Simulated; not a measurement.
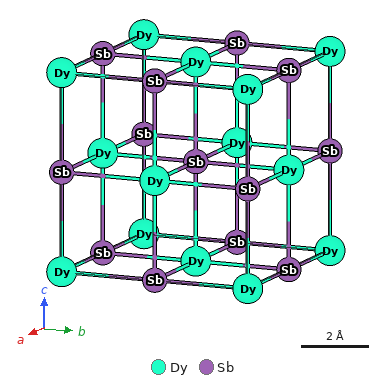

The crystal in a ball-and-stick representation, seen slightly off an axis. The outline marks the conventional unit cell.

The box has a = 6.15 Å, b = 6.15 Å, c = 6.15 Å, α = 90.00°, β = 90.00°, γ = 90.00°.

Q: What is the formula unit?

A: DySb. The cell holds 4 Dy, 4 Sb, counting shared atoms by their share.

Q: State the lattice type.

A: Face-centred cubic.

Q: Space group?

A: Fm-3m (No. 225), with Dy on 4a and Sb on 4b.

Q: Name the structure type.

A: Rock salt (NaCl type).

Q: What is the coordination of Sb?

A: Six Dy in an octahedral arrangement at about 3.1 Å.

Q: Does the bonding give isolated units, chains, sheets or a framework?

A: The bonds build a three-dimensional framework.

The structure comes from a structure as deposited in the Crystallography Open Database. Earlier steps of the study may have refined or changed the cell and positions. The program was used for an electronic-structure calculation on it.

The run behind this (2 atoms in its input) needed 13 s of wall time on 2 threads of Intel Xeon Platinum 8488C (Sapphire Rapids), with a peak memory of 0.61 GiB. The host was shared with other jobs. The program was a development build.
